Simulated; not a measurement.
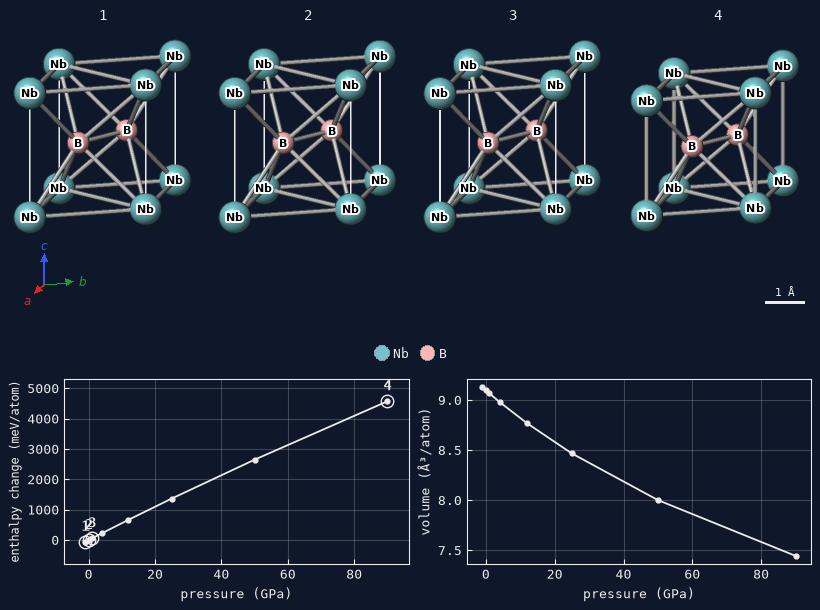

Members of a series of calculations on a crystal of NbB2 (set up in P6/mmm), marked on the first curve. Style: ball-and-stick. Shown: the cell of the calculation, slightly off an axis.

Method: DFT PBEsol, scalar-relativistic, plane waves, PAW. Set-up: plane-wave cutoff 420 eV; occupations gaussian; smearing width 0.1 eV; no spin polarisation. The k-mesh is chosen for each cell (15×15×12, 18×18×14).

> How does the crystal respond to pressure?

The structure is relaxed at several pressures. 1 (pressure −1.0 GPa): enthalpy change −56.9 meV/atom, volume 9.13 Å³ per atom. 2 (pressure 0.0 GPa): enthalpy change 0.0 meV/atom, volume 9.10 Å³ per atom. 3 (pressure 1.0 GPa): enthalpy change 56.7 meV/atom, volume 9.07 Å³ per atom. 4 (pressure 90.0 GPa): enthalpy change 4576 meV/atom, volume 7.44 Å³ per atom. The rest compares 1 with 4. Cell: a = b 3.098 → 2.907 Å (−6.1 %), c 3.296 → 3.051 Å (−7.4 %). Volume −18.5 %. Some distances before and after: Nb–Nb 3.296 → 3.051 Å, Nb–Nb 3.098 → 2.907 Å, B–Nb 2.432 → 2.268 Å.

Run times: 8 of the runs behind this (inputs of 3 atoms) needed 11 to 22 s of wall time each (median 14 s), on one thread (processor not recorded). For example: PBEsol cell relaxation, 22 s. The program was a development build.
